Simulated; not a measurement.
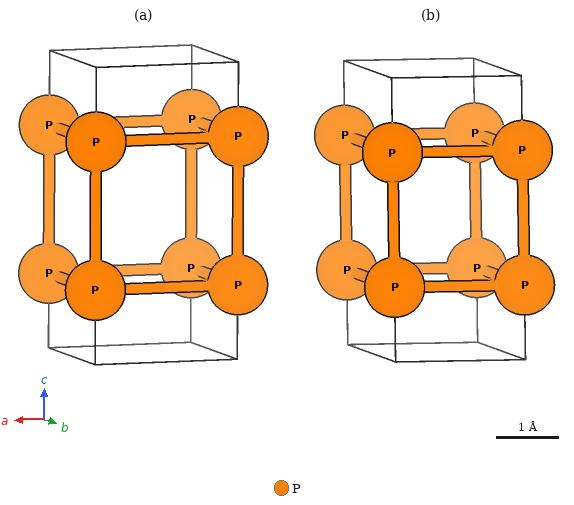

Left: a symmetric starting cell of P. Right: the same structure after one change, at the same scale. The picture is a ball-and-stick view of the cell of the calculation, seen from a free direction.

All numbers below come from DFT PBEsol, scalar-relativistic, plane waves, PAW. Set-up: plane-wave cutoff 420 eV; k-point mesh 18 × 18 × 10; occupations gaussian; smearing width 0.1 eV; no spin polarisation.

Q: Which change leads from the left to the right?

A: The cell is strained by +2.5 % along b, −3.7 % along [2 0 3], −9.3 % roughly along [3 0 −1] (volume −10.5 %) and atoms are displaced by 0.06 Å relative to the cell. No relaxation follows. The starting cell wasn't computed here and needn't be at equilibrium, so the pressure needn't be due to the change alone.

Q: How do the computed properties respond?

A: Near-neighbour distances before and after: P–P 2.425 → 2.200 to 2.440 Å, P–P 2.439 → 2.499 Å. The space group stays P2/m (No. 10). The pressure is 21.1 GPa (not all of it need come from the change, since the unchanged cell can be under pressure at this level too). The principal stresses (compression positive) are 41.8 GPa roughly along a, 22.4 GPa along c, −0.8 GPa along b. The largest forces, 1 eV/Å, act on 2 P atoms of the calculation's cell. The forces point straight back along the displacements (cosine −1.00).

Run time: the PBEsol single point behind this (2 atoms in its input) took 19 s of wall time on one thread (processor not recorded). Command: `dft run input.yaml --threads 1 --pin off --max-ram 1331MiB --backend cpu --events-out ev --progress --plain --runs-dir out`. The program was a development build.
